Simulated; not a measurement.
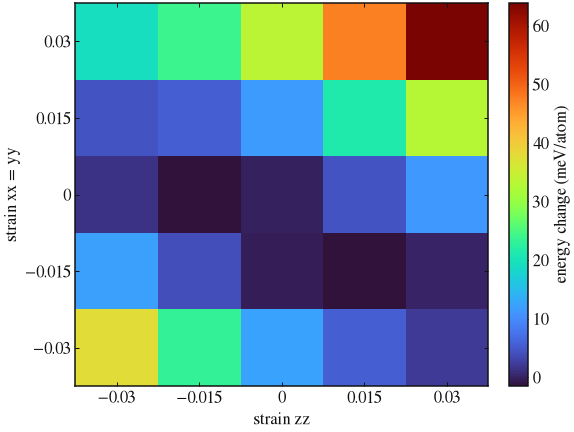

The figure shows the map of the energy change over strain zz and strain xx = yy.

Method: biaxial strain in the xy plane and strain along z of a crystal, fractional coordinates fixed, by plane-wave density functional theory with PAW datasets, free energies less that of the undisturbed cell, pressure positive in compression. Level: PBEsol, no spin polarisation.

For which of these solids was it computed?
A. SrTl, Pm-3m (No. 221), 32.8 Å³/atom
B. BePd, Pm-3m (No. 221), 11.1 Å³/atom
C. TaF₃, Pm-3m (No. 221), 14.8 Å³/atom

Answer. B, BePd: energy change from −1.50 meV/atom to 63.87 meV/atom. The others give: TaF₃, energy change from −106 meV/atom to 247 meV/atom; SrTl, energy change from −0.06 meV/atom to 27.20 meV/atom.

For BePd, limits of the calculation: reference crystal is not relaxed.

For SrTl, limits of the calculation: reference crystal is not relaxed.

For TaF₃, limits of the calculation: reference crystal is not relaxed.

Cost: 75 of the runs behind this (PBEsol single point; inputs of 2 to 4 atoms) took 2.2 to 31 s of wall time each (median 12 s), on one thread of various Arm Neoverse processors. The hosts were shared, and the program was a development build.
